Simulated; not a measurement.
**A series of single points on CdTe**

System: CdTe (4 atoms in the cell).
Method: DFT, PBEsol, PAW with the program's default frozen-core files, scalar-relativistic, no spin polarisation.

The 5 runs differ only in the geometry, by a strain of the cell at fixed fractional positions. Against run 3, the strain is εxx = 0.01 η, εxy = η, εxz = η, εyy = 0.01 η, εyz = η and εzz = 0.01 η. The structure derives from a Materials Project entry.

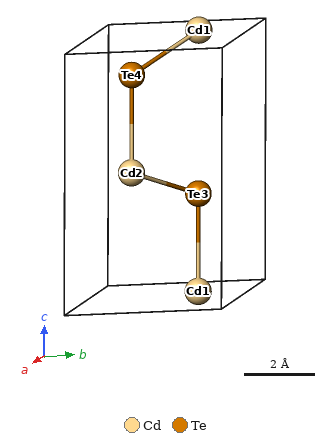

Figure 1. The structure of run 3 (ball-and-stick view of the cell of the calculation, seen slightly off an axis; atoms are numbered from 1 in the order of the input).

### Input of run 3
```yaml
crystal:
  lattice:
    - [4.6332671542, -0.0231663358, -0.0231663358]
    - [-2.3366962124, 4.0241102259, -0.0084794674]
    - [-0.0380121609, -0.0380121609, 7.60243218]
  atoms:
    - { symbol: Cd, position: [0.3333333333, 0.6666666667, 0.00036456] }
    - { symbol: Cd, position: [0.6666666667, 0.3333333333, 0.50036456] }
    - { symbol: Te, position: [0.3333333333, 0.6666666667, 0.37463544] }
    - { symbol: Te, position: [0.6666666667, 0.3333333333, 0.87463544] }
kpoints:
  mp_grid: { grid: [8, 8, 4] }
scf:
  occupations: { method: fermi_dirac, width: 0.01 }
hamiltonian:
  xc: pbesol
  pseudopotentials: { kind: paw }
output:
  forces: true
  stress: true
  eigenvalues: true
  efg: { contact_densities: true }
```

Command:
```bash
dft run input.yaml --threads 1 --pin off --max-ram 6144MiB --backend cpu --events-out ev --progress --plain --runs-dir out
```

Run 4 differs from it as follows:
```diff
-    - [4.6332671542, -0.0231663358, -0.0231663358]
-    - [-2.3366962124, 4.0241102259, -0.0084794674]
-    - [-0.0380121609, -0.0380121609, 7.60243218]
+    - [4.6332671542, 0.0231663358, 0.0231663358]
+    - [-2.2965709418, 4.0009438902, 0.0084794674]
+    - [0.0380121609, 0.0380121609, 7.60243218]
```

### Results, with one run withheld

| run | strain parameter η (%) | free energy per atom, from the lowest run given (meV) | pressure (GPa) | gap on the mesh (eV) |
| --- | --- | --- | --- | --- |
| 1 | −1.0051 | 5.23 | −1.20 | 0.52 |
| 2 | −0.5025 | 1.94 | −1.24 | 0.55 |
| 3 | 0.0000 | 0.00 | −1.26 | 0.57 |
| 4 | 1.0051 | ? | ? | ? |
| 5 | 1.5076 | 1.85 | −1.24 | 0.56 |

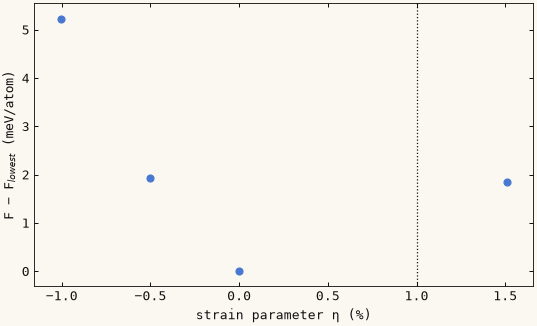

Figure 2. Free energy per atom of the runs given; the dotted line marks run 4.

What should run 4 give?

A quadratic polynomial in the coordinate, fitted to the 4 runs given, misses them by at most 0.02 meV per atom. With x = η − 0.0000, it reads F = −0.011764 − 2.6306 x + 2.5645 x² (meV per atom). At run 4 it gives −0.07 meV per atom, and the run itself gives −0.01. The fit has its minimum at η = 0.5129 %. The gap on the mesh lies between 0.52 eV (run 1) and 0.57 eV (run 4); run 4 has 0.57 eV. These are gaps of this functional on this mesh, which can miss the band edges; they aren't the measured gap.

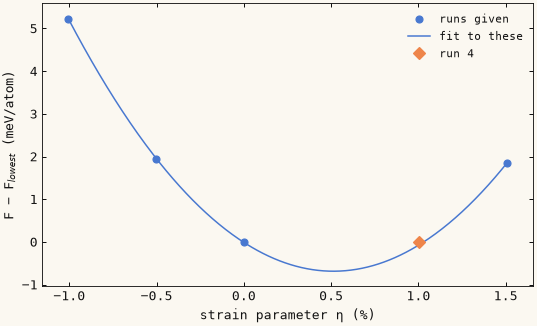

Figure 3. The fit and the withheld run.

### Output, shortened to warnings, some set-up lines, iterations and results (run 4)
```
Basis set: ecut = 420 eV, 2769 PW (Γ), exchange–correlation on 64×64×108 points (8 copies of the dense FFT grid, shifted against one another)
Symmetry: 1 space group operations
k-points: 132 of 256 (time reversal used)
Initial density: superposition of atomic densities (neutral atoms: chi_scale 0, normalization atom), corrected by the library's trained network
[...]
SCF iter   1: F=—  HF=-30172.659680 eV  |F-HF|=—  |Δ(HF+E_count)|=         —  Δρ=3.69e-3  dr2=2.51e-2  ethr=1.77e-3  ⟨swp⟩=7.8  Hψ=24153  notcnv=0
SCF iter   2: F=—  HF=-30172.652760 eV  |F-HF|=—  |Δ(HF+E_count)|=   6.92e-3  Δρ=1.55e-3  dr2=6.04e-3  ethr=3.49e-5  ⟨swp⟩=2.7  Hψ=10130  notcnv=0  defer=357
SCF iter   3: F=—  HF=-30172.651846 eV  |F-HF|=—  |Δ(HF+E_count)|=   9.14e-4  Δρ=3.65e-4  dr2=3.35e-4  ethr=8.39e-6  ⟨swp⟩=3.0  Hψ=9181  notcnv=0  defer=225
SCF iter   4: F=—  HF=-30172.652004 eV  |F-HF|=—  |Δ(HF+E_count)|=   1.58e-4  Δρ=1.76e-4  dr2=7.65e-5  ethr=4.65e-7  ⟨swp⟩=2.0  Hψ=9764  notcnv=0  defer=225
SCF iter   5: F=—  HF=-30172.652072 eV  |F-HF|=—  |Δ(HF+E_count)|=   6.76e-5  Δρ=6.35e-5  dr2=1.10e-5  ethr=1.06e-7  ⟨swp⟩=2.0  Hψ=7896  notcnv=0  defer=225
SCF iter   6: F=—  HF=-30172.652091 eV  |F-HF|=—  |Δ(HF+E_count)|=   1.89e-5  Δρ=2.10e-5  dr2=7.54e-7  ethr=1.53e-8  ⟨swp⟩=2.0  Hψ=7827  notcnv=0  defer=225
SCF iter   7: F=-30172.652092 eV  HF=-30172.652092 eV  |F-HF|=5.89e-8  |Δ(HF+E_count)|=   1.49e-6  Δρ=6.35e-6  dr2=6.39e-8  ethr=1.39e-10  ⟨swp⟩=10.5  Hψ=26078  notcnv=0
SCF 1 converged in 7 iterations: F = -30172.652092 eV  dr2 = 6.39e-8
SCF converged after 7 iterations
Free energy (F): -30172.652092 eV
Harris-Foulkes:  -30172.652092 eV  (|F-HF|=5.89e-8)
Internal energy: -30172.652092 eV  (E = F + TS)
E sigma→0 (E₀):  -30172.652092 eV
Fermi energy:    7.120999 eV
--- Per-component energies (eV) ---
  E_band       = -1617.502566
  E_kinetic    = 1370.168680
  E_local      = -11030.376821  (includes V_loc(G=0)·N_el)
  E_nonlocal   = -542.315685
  E_hartree    = 5537.597739
  E_xc         = -596.329526
  E_vxc        = -648.701951  (∫ρ·V_xc dr)
  E_paw        = -17198.077575  (= ΣΔE_a)
  E_vpaw       = -1841.491500  (= ΣTr[D̂ρ^β])
  E_aug_tail   = -0.000345  (compensation charges beyond the density's cutoff)
  E_ewald      = -7714.752110
  E_core_change = 1.433550  (= ΣΔE_core)
  E_smearing   = -0.000000  (= −TS)
  E_closure    = -0.000000  (closes the sum)
  Σ components = -30172.652092   (vs F -30172.652092, Δ=0.00e0)
--- Forces (eV/Å), atoms counted from 1 ---
  atom   1  Cd    -0.06420633    -0.02702909    -0.00439887
  atom   2  Cd     0.00859346    -0.02849480    -0.00584532
  atom   3  Te    -0.01988043     0.02850988     0.00626038
  atom   4  Te     0.07549809     0.02701930     0.00398821
  max |Σ_I F_I| component: 5.29e-6 eV/Å
--- Stress (GPa, compression-positive) ---
       -1.247351      -0.255691      -0.166381
       -0.255691      -1.249750      -0.166273
       -0.166381      -0.166273      -1.281372
  P = ⅓ Tr σ = -1.2595 GPa (-12.595 kbar)
--- PAW observables at the nuclei: V_zz in 10²¹ V/m², potentials from the cell's mean, atoms counted from 1 ---
  atom   1  Cd V_zz =    +0.687820   η = 0.9551   by run symmetry: allowed
            electrostatic potential = -7703.647680 V   contact ρ = 1034392.172017 e/Å³
  atom   2  Cd V_zz =    -0.486565   η = 0.2513   by run symmetry: allowed
            electrostatic potential = -7703.647977 V   contact ρ = 1034392.149366 e/Å³
  atom   3  Te V_zz =    +1.288694   η = 0.4396   by run symmetry: allowed
            electrostatic potential = -8645.702481 V   contact ρ = 1466639.225636 e/Å³
  atom   4  Te V_zz =    +0.993688   η = 0.4268   by run symmetry: allowed
            electrostatic potential = -8645.702264 V   contact ρ = 1466639.224730 e/Å³
```

Warnings of the run: the field gradients leave out spin–orbit coupling.

Timing: 5 timed runs behind this (inputs of 4 atoms) needed 31 to 34 s of wall time each (median 33 s), on one thread of Intel Xeon 6975P-C (Granite Rapids). The hosts were shared, so the times are rough. The program was a development build.
